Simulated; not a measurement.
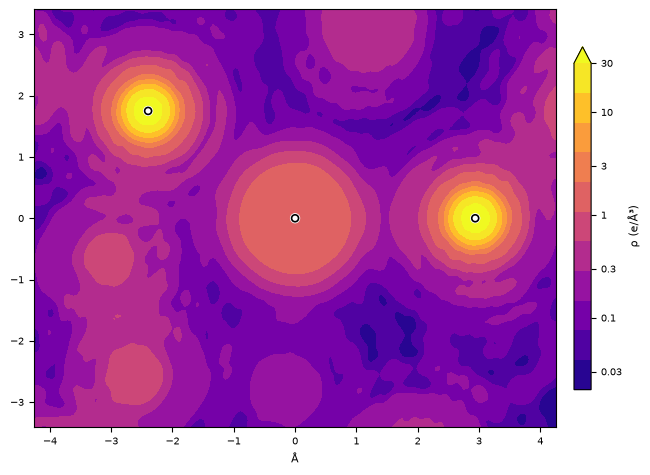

A point defect in Ge, in a 48-site supercell (relaxed): valence pseudo-density, on a plane through the defect site (centre) and two of its neighbours; periodic copies of the defect may show near the edges. Circles mark nuclei.

Host space group P4_32_12; k mesh 2×2×2, Gaussian smearing of 0.05 eV; spin-polarised. The whole host distorts in the relaxation (its database cell isn't a minimum at this level), so more than the defect changes. The defect started at one place with small seeded moments; other sites and spin states weren't tried.

All numbers below come from DFT PBE, scalar-relativistic, plane waves, PAW.

Which defect is it: La on a germanium site, interstitial H or a germanium vacancy?

La on a germanium site: the site holds an atom whose density differs from that of its host twins. Counted by group (filled d shells left out), the cell holds 1 valence electron fewer than the perfect one, and no moment. The electron count is odd, yet no moment remains: both spins share partly filled bands (by smearing, or filled at some k-points only), which isn't shown to be the ground state.

Run times: 4.2 min (neutral defect) and 17 s (perfect supercell), on 8 threads of Arm Neoverse V2, with other jobs on the host.
